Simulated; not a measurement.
The cell of LiBr (P6_3mc, No. 186). Source of the atomic positions: the input geometry of an electronic-structure calculation (not necessarily at equilibrium).

```cif
data_structure
_symmetry_space_group_name_H-M 'P6_3mc'
_symmetry_Int_Tables_number 186
_cell_length_a 4.1399
_cell_length_b 4.1399
_cell_length_c 6.6933
_cell_angle_alpha 90.000
_cell_angle_beta 90.000
_cell_angle_gamma 120.000
_cell_volume 99.34
loop_
_atom_site_label
_atom_site_type_symbol
_atom_site_symmetry_multiplicity
_atom_site_Wyckoff_symbol
_atom_site_fract_x
_atom_site_fract_y
_atom_site_fract_z
_atom_site_occupancy
Li1 Li 2 b 0.66667 0.33333 0.12312 1
Br1 Br 2 b 0.66667 0.33333 0.50188 1
```

**Take as void every point where the procrystal density (the sum of the densities of spherically averaged neutral Hartree-Fock atoms) is below 0.007 e/bohr³. What do the voids look like?**

The voids take about 36 % of the cell (36 Å³ of 99.3 Å³) and are bounded by about 83 Å² of surface per cell. Where they connect, they form a three-dimensional network.

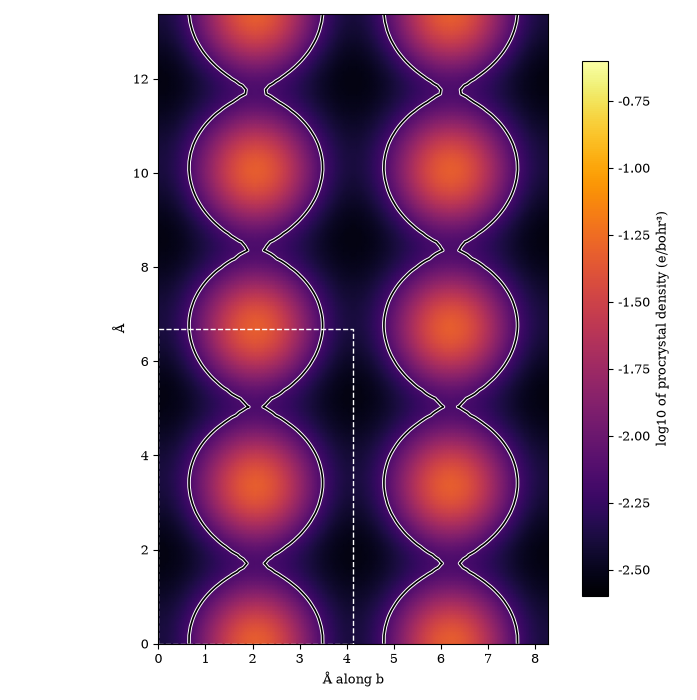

The procrystal density on the section x = 0.000 (parallel to b and c; the dashed line is one cell); the black line bounds the voids.

Cost: a run of the PBE single point behind this (16 atoms in its input) took 2.5 s (wall time) on 4 threads (processor not recorded). The command was `dft run input.yaml --threads 4 --pin off --max-ram 5120MiB --backend cpu --events-out ev --progress --plain --runs-dir out`. The program was a development build.
